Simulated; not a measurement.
Here is a crystal structure:

Space group P6_3/mmc (No. 194). a = 2.568 Å, b = 2.568 Å, c = 4.194 Å, α = 90.00°, β = 90.00°, γ = 120.00°
```
atom  site  symmetry       x       y       z
  Cu    2c      -6m2  0.3333  0.6667  0.2500
```

Before looking at a picture, describe the arrangement of atoms.

Answer. The element is copper. It belongs to space group P6_3/mmc (No. 194) and has a primitive hexagonal lattice. This arrangement goes by the name hexagonal close-packed (Mg type). The cell holds two atoms. About every Cu there are twelve Cu in an anticuboctahedral arrangement at 2.57 Å. The bonds build a three-dimensional framework.

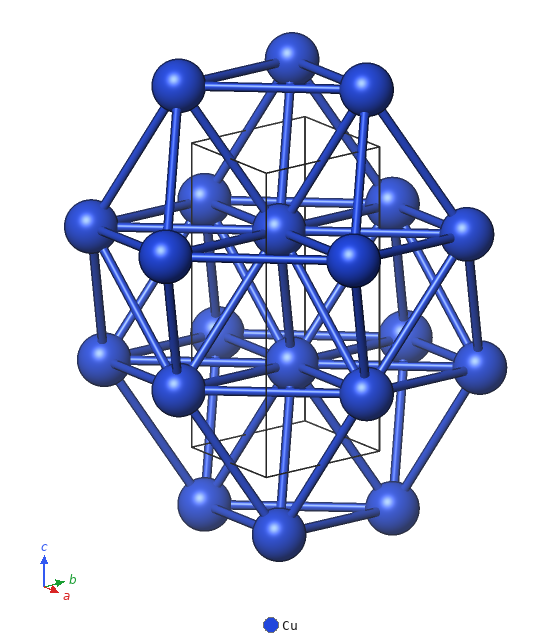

View slightly off an axis, drawn as a ball-and-stick model. The conventional unit cell is outlined; an atom on or near a face, edge or corner is repeated at each equivalent position. The first bonded neighbours in the surrounding cells are also shown.

Origin of the cell: a structure based on an entry of the Materials Project. Earlier steps of the study, as a rule a relaxation of our own, may have changed the cell and positions, so they can lie some per cent off the listed ones. It went into a calculation with the program.

Time and hardware: a run of the PBE single point behind this (2 atoms in its input) took 4.3 s of wall time on one thread of virtual AMD Turin (Zen 5), with a peak memory of 0.39 GiB. The command was `dft run input.yaml --threads 1 --pin off --max-ram 2560MiB --backend cpu --events-out ev --progress --plain --runs-dir out`. The host was shared, so the time is rough. The program was a development build.
